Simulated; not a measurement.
Structure data:

```cif
data_structure
_symmetry_space_group_name_H-M 'P 1'
_symmetry_Int_Tables_number 1
_cell_length_a 4.2943
_cell_length_b 4.2943
_cell_length_c 5.2328
_cell_angle_alpha 90.000
_cell_angle_beta 90.000
_cell_angle_gamma 120.000
_cell_volume 83.57
loop_
_atom_site_label
_atom_site_type_symbol
_atom_site_fract_x
_atom_site_fract_y
_atom_site_fract_z
_atom_site_occupancy
In1 In 0.33333 0.66667 0.75000 1
In2 In 0.66667 0.33333 0.25000 1
Cu1 Cu 0.33333 0.66667 0.25000 1
Cu2 Cu 0.66667 0.33333 0.75000 1
Cu3 Cu 0.00000 0.00000 0.00000 1
Cu4 Cu 0.00000 0.00000 0.50000 1
```

### Work out the structure from the coordinates.

The structure is one of InCu2. The atoms follow space group P6_3/mmc (No. 194); the Bravais lattice is primitive hexagonal. The structure is of the kind named Ni₂In type. It has 6 atoms to the cell (2 In, 4 Cu). Each In atom has eleven Cu at 2.48 to 2.80 Å around it. Cu takes two kinds of site: 2c with six Cu and five In (2.80 Å to Cu, 2.48 to 2.62 Å to In); 2a with eight Cu and six In (2.62 to 2.80 Å to Cu, 2.80 Å to In). The bonds build a three-dimensional framework.

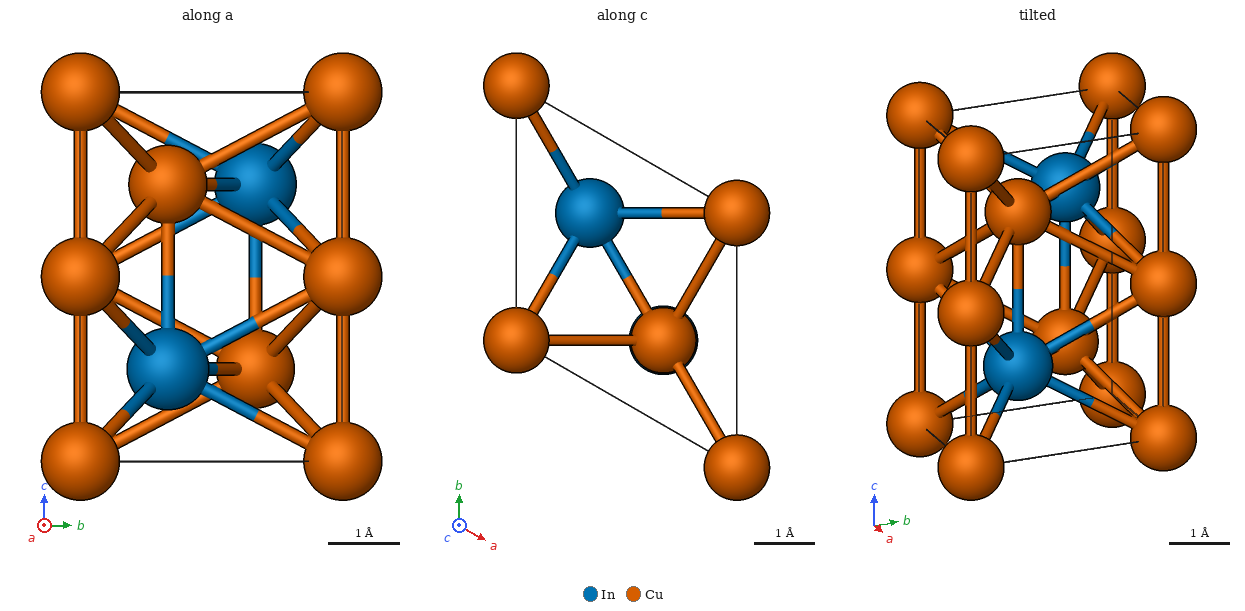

An orthographic ball-and-stick view of the structure, along the a axis, along the c axis and slightly off an axis. The parallelepiped is the conventional unit cell.

The cell started as a structure as deposited in the Crystallography Open Database. Earlier steps of the study may have refined or changed the cell and positions. It went into a calculation with the program.

At this level of theory the cell isn't at rest (compressed, at 9 GPa), so its distances can differ from those at equilibrium, the more so the softer the solid.

Time and hardware: the r2SCAN single point behind this (6 atoms in its input) took 19 s of wall time on one thread of Arm Neoverse V2, with a peak memory of 0.58 GiB. The command was `dft run input.yaml --threads 1 --pin off --max-ram 2560MiB --backend cpu --events-out ev --progress --plain --runs-dir out`. The host was shared with other jobs. The program was a development build.
